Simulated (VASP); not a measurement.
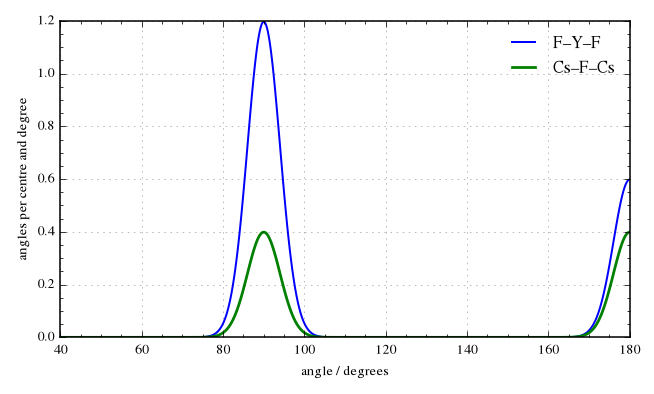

Bond-angle distributions computed from the structure of Cs2NaYF6; each angle is a Gaussian of σ = 4.0°. Bonds counted: F–Y up to 2.90 Å, Cs–F up to 3.67 Å. Basis of the simulation: an entry of the Crystallography Open Database, as set up for an electronic-structure calculation.

### Give the groups of angles for each curve.

F–Y–F: 90° (12 per centre); 180° (3 per centre)
Cs–F–Cs: 90° (4 per centre); 180° (2 per centre)

### What coordination geometry do the angles point to, counting the bonds named above alone?

Y has 6 F neighbours in an octahedral arrangement.

The structure has space group Fm-3m (No. 225); other forms of this composition would give other results.

The PBE single point behind this (10 atoms in its input) took 1.7 min on one MPI rank of AMD EPYC 9R14 (Zen 4). The command was `mpirun -np 1 vasp_std > vasp.out`. The host was shared, so the time is rough.
